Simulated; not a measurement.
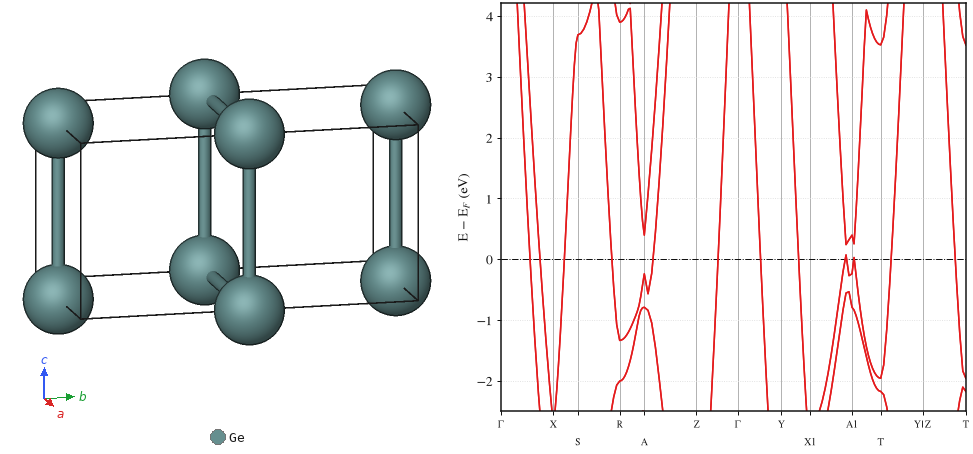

Band structure, beside the structure. Energies are counted from the Fermi level.

Structure: Ge, space group Cmmm, 1 atom in the primitive cell; a = 2.95 Å, b = 2.95 Å, c = 2.70 Å, α = 90.00°, β = 90.00°, γ = 123.51°.

Computed with an electronic-structure code: PBE, built-in PAW, spin-orbit coupling, no magnetisation, 8×8×7 k mesh, 420 eV cutoff, Fermi-Dirac smearing of 0.05 eV.

**Metal, semiconductor or insulator?**

A metal: bands cross the Fermi level along this path.

The k mesh is thin for a metal, so its Fermi level is uncertain. This isn't the form of Ge at room conditions, which is diamond. Bands are joined in order of energy, so crossings between the computed points show as kinks or gaps. In reduced coordinates of the cell that was run, X is (0.322, 0.322, 0), S is (0, 0.5, 0), R is (0, 0.5, 0.5), A is (0.322, 0.322, 0.5), Z is (0, 0, 0.5), Y is (−0.5, 0.5, 0), X1 is (−0.322, 0.678, 0), A1 is (−0.322, 0.678, 0.5) and T is (−0.5, 0.5, 0.5).

The PBE band structure with spin-orbit coupling behind this needed 10 s of wall time on 2 threads of Arm Neoverse N1, with a peak memory of 0.42 GiB. The host was shared with other jobs. The program was a development build.
